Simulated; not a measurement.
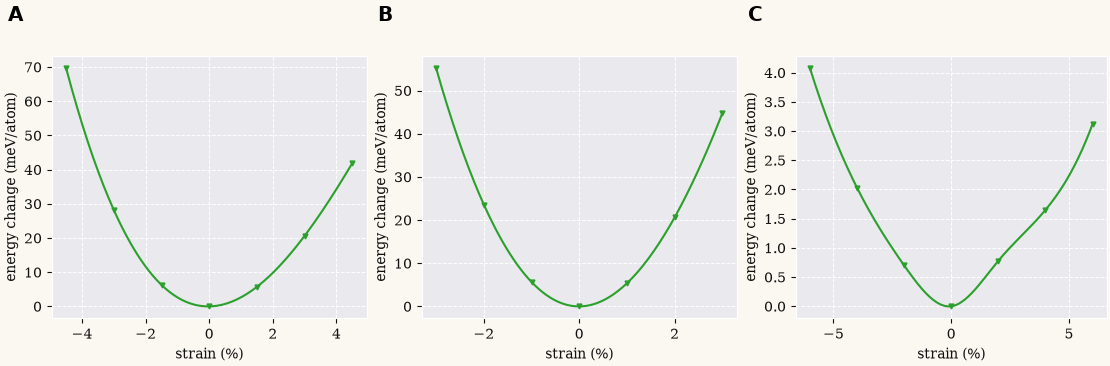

Each panel shows the energy change against strain for one of these solids: BePd, Pm-3m (No. 221), 11.3 Å³/atom, strain kind isotropic; Cd₂Hg, I4/mmm (No. 139), 23.9 Å³/atom, strain kind isotropic; LiMg, Pm-3m (No. 221), 20.2 Å³/atom, strain kind uniaxial a.

Method: energy, stress and cell of a relaxed crystal along a series of strains, atoms and what the cell freedom names relaxed within the symmetry; stress is positive in compression; plane waves with PAW datasets, Γ-centred k mesh; energies extrapolated to zero smearing. Level: PBE, no spin polarisation.

**Which panel belongs to which solid?**

A is Cd₂Hg (energy change from 0.00 meV/atom to 69.71 meV/atom); B is BePd (energy change from 0.00 meV/atom to 55.23 meV/atom); C is LiMg (energy change from 0.00 meV/atom to 4.08 meV/atom).

For Cd₂Hg, limits of the calculation: given cell holds a small stress on this mesh.

Wall times: PBE single point (9 runs, 2 to 6 atoms), 1.1 to 23 s each; PBE cell relaxation (6 runs, 2 atoms), 12 to 16 s each; PBE relaxation (6 runs, 6 atoms), 28 to 40 s each. They ran on one thread (processor not recorded). This isn't a like-for-like benchmark. The program was a development build.
